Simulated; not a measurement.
Read the following structure.

```yaml
crystal:
  lattice:
    - [3.54761, 0.00000, 0.00000]
    - [0.00000, 13.56069, 0.00000]
    - [0.00000, 0.00000, 3.57922]
  atoms:
    - { symbol: Ti, position: [0.50000, 0.60318, 0.75000] }
    - { symbol: Ti, position: [0.00000, 0.89682, 0.25000] }
    - { symbol: Si, position: [0.50000, 0.94085, 0.75000] }
    - { symbol: Si, position: [0.00000, 0.55915, 0.25000] }
    - { symbol: Si, position: [0.00000, 0.75017, 0.75000] }
    - { symbol: Si, position: [0.50000, 0.74983, 0.25000] }
    - { symbol: Ti, position: [0.00000, 0.10318, 0.75000] }
    - { symbol: Ti, position: [0.50000, 0.39682, 0.25000] }
    - { symbol: Si, position: [0.00000, 0.44085, 0.75000] }
    - { symbol: Si, position: [0.50000, 0.05915, 0.25000] }
    - { symbol: Si, position: [0.50000, 0.25017, 0.75000] }
    - { symbol: Si, position: [0.00000, 0.24983, 0.25000] }
```

### Describe what this structure looks like.

The stoichiometry is TiSi2. It is base-centred orthorhombic, space group Cmcm (No. 63). One cell contains 4 Ti, 8 Si, 12 atoms in all. Taking every contact within bonding distance, one finds Ti 10 and Si 8. Some metal-metal contacts may not be counted.

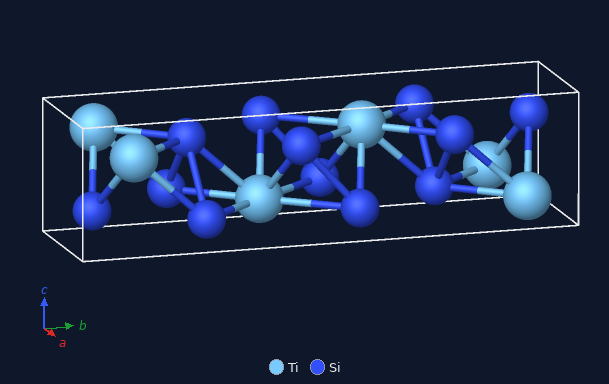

The image is a ball-and-stick drawing of a crystal, viewed slightly off an axis. Lines trace the edges of the conventional unit cell.

Source of the structure: a structure listed in the Materials Project. The final geometry of a relaxation with DFT PBE, scalar-relativistic, plane waves, PAW is shown.

Timing: a run of the PBE cell relaxation behind this (6 atoms in its input) needed 2.4 min of wall time on one thread of Arm Neoverse V1. Launch command: `dft run input.yaml --threads 1 --pin off --max-ram 2560MiB --backend cpu --events-out ev --progress --plain --runs-dir out`. The host was shared, and the program was a development build.
